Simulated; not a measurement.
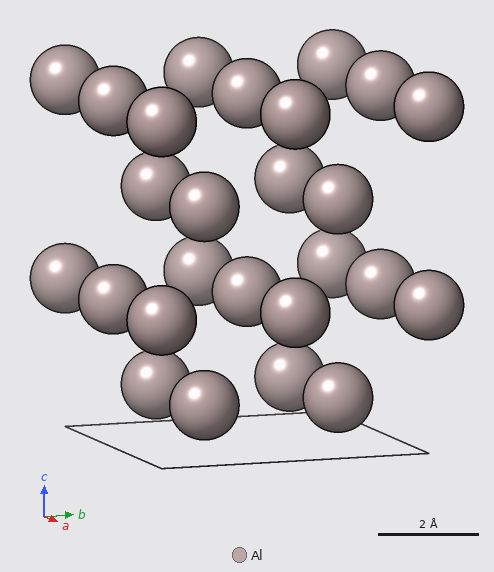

This is the input geometry for a constrained relaxation of a slab of composition Al (cut from the Fm-3m phase). Style: spheres-only. Shown: the cell of the calculation, outlined in the plane, without the vacuum, slightly off an axis.

Case: clean slab, lower planes held. The slab is the (1 0 0) face of Al. 8 atoms are held fixed.

Computed with DFT PBE, scalar-relativistic, plane waves, PAW.

Input
```yaml
crystal:
  lattice:
    - [5.714302768, 0.0, 0.0]
    - [0.0, 5.714302768, 0.0]
    - [0.0, 0.0, 22.0609333555]
  atoms:
    - { symbol: Al, position: [0.25, 0.25, 0.3626319826] }
    - { symbol: Al, position: [0.25, 0.75, 0.3626319826] }
    - { symbol: Al, position: [0.75, 0.25, 0.3626319826] }
    - { symbol: Al, position: [0.75, 0.75, 0.3626319826] }
    - { symbol: Al, position: [0.5, 0.5, 0.4542106609] }
    - { symbol: Al, position: [0.5, 0.0, 0.4542106609] }
    - { symbol: Al, position: [0.0, 0.5, 0.4542106609] }
    - { symbol: Al, position: [0.0, 0.0, 0.4542106609] }
    - { symbol: Al, position: [0.75, 0.75, 0.5457893391] }
    - { symbol: Al, position: [0.75, 0.25, 0.5457893391] }
    - { symbol: Al, position: [0.25, 0.75, 0.5457893391] }
    - { symbol: Al, position: [0.25, 0.25, 0.5457893391] }
    - { symbol: Al, position: [0.0, 0.0, 0.6373680174] }
    - { symbol: Al, position: [0.0, 0.5, 0.6373680174] }
    - { symbol: Al, position: [0.5, 0.0, 0.6373680174] }
    - { symbol: Al, position: [0.5, 0.5, 0.6373680174] }
basis:
  ecutwfc: 420
kpoints:
  mp_grid: { grid: [3, 3, 1] }
hamiltonian:
  xc: pbe
scf:
  occupations: { method: gaussian, width: 0.1 }
output:
  forces: true
  eigenvalues: true
  write_density: true
  write_potential: true
  elf: true
  volumetric_format: npy
relax:
  adjacent_minimum: "off"
  f_tol: 0.03
  max_steps: 70
  constraints: [{ sites: [0, 1, 2, 3, 4, 5, 6, 7] }]
efield:
  axis: 3
  dipole_correction: true
  ramp_width: 0.04
```

Launched with:
```bash
dft run input.yaml --threads 2 --pin off --max-ram 5120MiB --backend cpu --events-out ev --progress --plain --runs-dir out
```

> Predict the outcome.

After 2 geometry steps the energy has fallen by 21.1 meV per cell of the calculation. Largest force component left free by the constraints: 0.25 eV/Å at the start, 0.008 eV/Å at the end. The largest moves, 0.043 Å, are those of Al9, Al10, Al11 and Al12. Al9 goes along the normal (+c). The cell doesn't change. Near-neighbour distances that change, for instance: Al5–Al10 2.857 → 2.888 Å, Al10–Al13 2.857 → 2.827 Å. Cost: 14 s on 2 threads of Arm Neoverse V1, with other jobs on the host, peak memory 0.7 GiB.

Step by step:

| step | E − E(0), meV/atom | largest force component, eV/Å |
| --- | --- | --- |
| 0 | 0.00 | 0.2480 |
| 1 | -1.00 | 0.1129 |
| 2 | -1.32 | 0.0080 |
